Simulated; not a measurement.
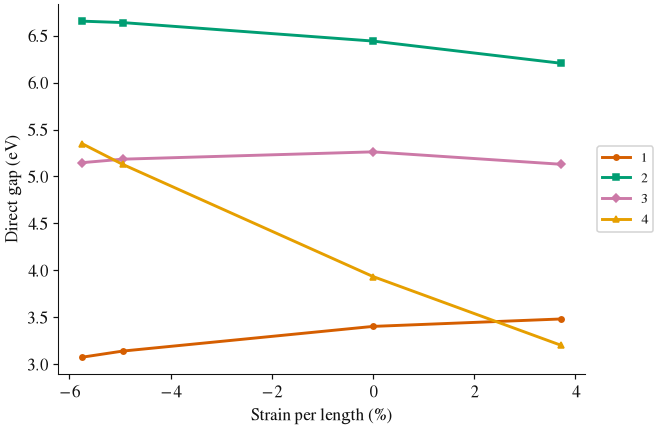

Direct gap at each named k point. The names follow the standardised cell of this lattice; in reduced coordinates of the cell that was run, X is (0.5, 0, 0.5), U is (0.625, 0.25, 0.625) and W is (0.5, 0.25, 0.75). The curves are numbered.

System: rocksalt SrO, space group Fm-3m (No. 225), 2 atoms in the primitive cell, relaxed with r2SCAN; unstrained, cubic a = 5.160 Å. All lengths are scaled by the strain listed; symmetry fixes the atoms. Points keep the names and reduced coordinates of the unstrained primitive cell. Level of theory: PBE, built-in PAW set, no spin polarisation, no spin-orbit coupling, 8×8×8 k mesh, 420 eV cutoff.

Which curve belongs to which k point: U, W, X and Γ?

Answer. 1 is X; 2 is W; 3 is U; 4 is Γ. X rises by 0.40 eV, Γ falls by 2.15 eV, U goes from 5.15 through a maximum of 5.26 eV near 0 % to 5.13 eV and W falls by 0.44 eV.

How fast do these gaps move with strain?

Answer. Straight lines through the points have slopes of +44 at X, −228 at Γ and −47 at W (meV for each 1 % of strain). The points bend away from straight lines by up to 0.07 eV, so these are means over the range. No slope is given for U, where the curve bends too much.

The smallest gap over all k points computed is 3.08, 3.14, 3.32 and 3.20 eV in turn; it lies up to 0.09 eV under the lowest value plotted. LDA, GGA and most meta-GGA functionals understate gaps.

Time and hardware: 4 timed runs behind this (PBE single point; inputs of 2 atoms) took 0.28 to 0.42 s of wall time each, on 4 threads of Arm Neoverse V2 or Intel Xeon 6975P-C (Granite Rapids). Launch command: `dft run input.yaml --threads 4 --pin off --max-ram 5529MiB --backend cpu --events-out ev --progress --plain --runs-dir out`. The hosts were shared with other jobs. The program was a development build.
